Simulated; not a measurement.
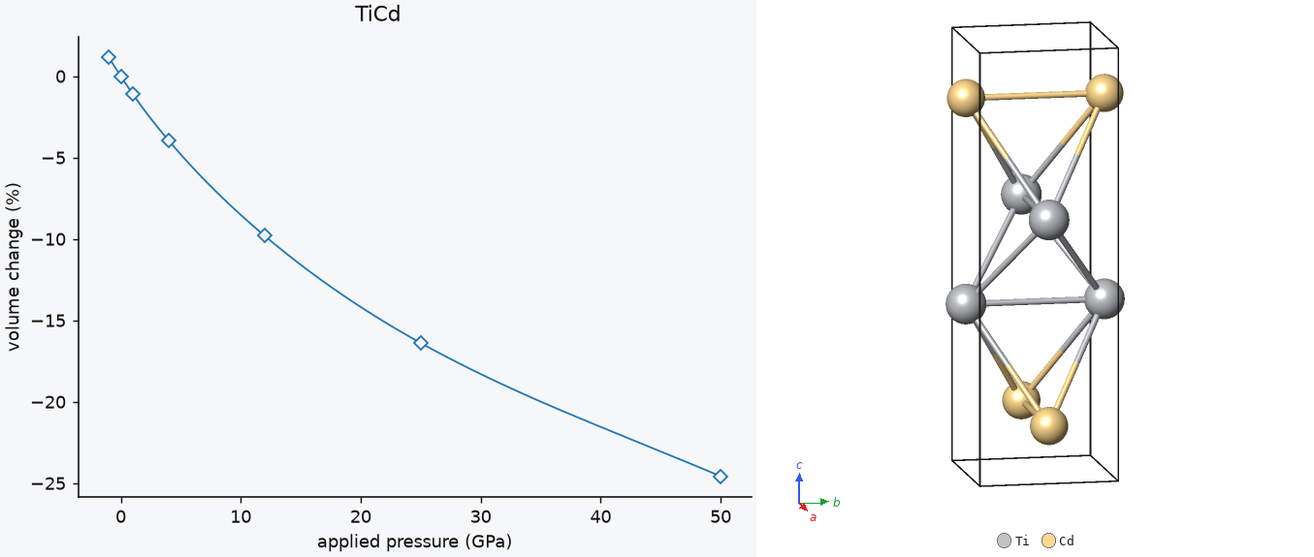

The plot gives the computed volume change against applied pressure for TiCd, space group P4/nmm (No. 129). The conventional cell is drawn beside the plot.

The given structure:
```cif
data_structure
_symmetry_space_group_name_H-M 'P 1'
_symmetry_Int_Tables_number 1
_cell_length_a 2.8834
_cell_length_b 2.8834
_cell_length_c 9.0190
_cell_angle_alpha 90.000
_cell_angle_beta 90.000
_cell_angle_gamma 90.000
_cell_volume 74.98
loop_
_atom_site_label
_atom_site_type_symbol
_atom_site_fract_x
_atom_site_fract_y
_atom_site_fract_z
_atom_site_occupancy
Ti1 Ti 0.00000 0.50000 0.60890 1
Ti2 Ti 0.50000 0.00000 0.39110 1
Cd1 Cd 0.00000 0.50000 0.13340 1
Cd2 Cd 0.50000 0.00000 0.86660 1
```

Calculation: volume, enthalpy and cell of a crystal along a series of hydrostatic pressures at zero temperature, keeping its symmetry; changes are against the given cell; the k mesh follows the cell and the gap; plane waves with PAW datasets, Γ-centred k mesh; energies extrapolated to zero smearing. Level: r2SCAN, no spin polarisation.

```csv
setting,value
wave cutoff,500 eV
occupations,Gaussian
k mesh at zero pressure,14×14×6
smearing width at zero pressure,0.1 eV
```

From this curve and the settings, what does the calculation give for the change of a, change of c and enthalpy change at the same points?

The change of a falls from 0.35 % at applied pressure −1 GPa to −8.70 % at 50 GPa. The change of c falls from 0.43 % at applied pressure −1 GPa to −9.52 % at 50 GPa. The enthalpy change rises from −0.12 eV/atom at applied pressure −1 GPa to 4.96 eV/atom at 50 GPa.

| applied pressure (GPa) | change of a (%) | change of c (%) | enthalpy change (eV/atom) |
| --- | --- | --- | --- |
| −1 | 0.35 | 0.43 | −0.12 |
| 0 | 0.00 | 0.00 | 0.00 |
| 1 | −0.34 | −0.43 | 0.12 |
| 4 | −1.21 | −1.60 | 0.46 |
| 12 | −3.18 | −3.79 | 1.33 |
| 25 | −5.45 | −6.47 | 2.64 |
| 50 | −8.70 | −9.52 | 4.96 |

Run times: 7 timed runs behind this (inputs of 4 atoms) took 3.4 to 6.1 min of wall time each (median 3.6 min), on one thread of Arm Neoverse V1 or Arm Neoverse V2. Among them: r2SCAN cell relaxation, 6.1 min. Launch command: `dft run input.yaml --threads 1 --pin off --max-ram 2560MiB --backend cpu --events-out ev --progress --plain --runs-dir out`. The hosts were shared with other jobs. The program was a development build.
